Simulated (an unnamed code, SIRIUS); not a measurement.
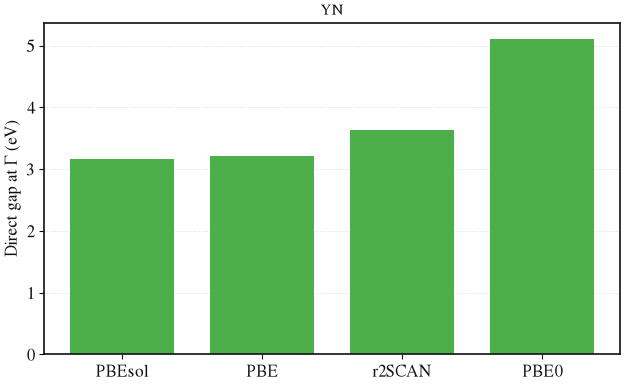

Direct gap at Γ, by several methods on one cell of rocksalt YN, space group Fm-3m, 2 atoms in the primitive cell, volume scaled by a factor 0.96; cubic a = 4.811 Å. All runs are without spin-orbit coupling and carry no moments. The cell is at 11 GPa in PBE. The smallest gap is indirect or lies off these points.

| method | program | Γ (eV) |
| --- | --- | --- |
| PBEsol | SIRIUS | 3.17 |
| PBE | unnamed code | 3.22 |
| r2SCAN | unnamed code | 3.64 |
| PBE0 | unnamed code | 5.11 |

What does HSE06 give? It was run as: HSE06, unnamed-code PAW, 6×6×6 k mesh, 420 eV cutoff, Fermi-Dirac smearing of 0.05 eV (unnamed code).

Answer. HSE06 screens off the long-range part of PBE0's exact exchange, so it lies between PBE and PBE0, here 0.72 eV under PBE0 at Γ. HSE06 gives 4.39 eV at Γ, which is +1.17 eV from PBE at Γ.

How do the methods rank at Γ?

Answer. From low to high: PBEsol 3.17, PBE 3.22, r2SCAN 3.64, HSE06 4.39, PBE0 5.11 eV. Too close to rank are PBEsol against PBE (different programs, potentials and cutoffs).

Settings. PBEsol: PseudoDojo 0.4.1 PBEsol standard (scalar relativistic), 9×9×9 k mesh, 1152 eV cutoff, Fermi-Dirac smearing of 0.05 eV (SIRIUS 7.10.0). PBE: unnamed-code PAW, 9×9×9 k mesh, 420 eV cutoff, Fermi-Dirac smearing of 0.05 eV (unnamed code). r2SCAN: unnamed-code PAW, 9×9×9 k mesh, 500 eV cutoff, Fermi-Dirac smearing of 0.05 eV (unnamed code). PBE0: unnamed-code PAW, 6×6×6 k mesh, 420 eV cutoff, Fermi-Dirac smearing of 0.05 eV (unnamed code).

These are five of the 7 methods that were run on this cell. The runs come from different programs and meshes, which adds differences of its own. LDA, GGA and most meta-GGA functionals understate gaps. r2SCAN, HSE06 and PBE0: the PAW data sets were made with another functional. HSE06 and PBE0: the k mesh is thin for exact exchange. Over all k points computed the smallest gap is 0.08 eV in PBEsol, 0.17 eV in PBE (mesh alone), 0.55 eV in r2SCAN (mesh alone), 1.00 eV in HSE06 (mesh alone) and 1.66 eV in PBE0 (mesh alone), and a mesh with an odd division can miss a smaller one.

Wall time of the runs with 2 atoms in the input: r2SCAN single point in the unnamed code, 1.4 s on 2 threads; PBE single point in the unnamed code, 1.9 s on one thread; PBE0 single point in the unnamed code, 9.4 s on 2 threads; HSE06 single point in the unnamed code, 22 s on one NVIDIA H100 GPU, with 2 threads. They ran on 1 to 2 threads of various AMD EPYC, Arm Neoverse and Intel Xeon processors, plus one NVIDIA H100 GPU for one of the runs. The times give a sense of scale, and aren't a controlled comparison. The hosts were shared, so the times are rough. The unnamed code was a development build.
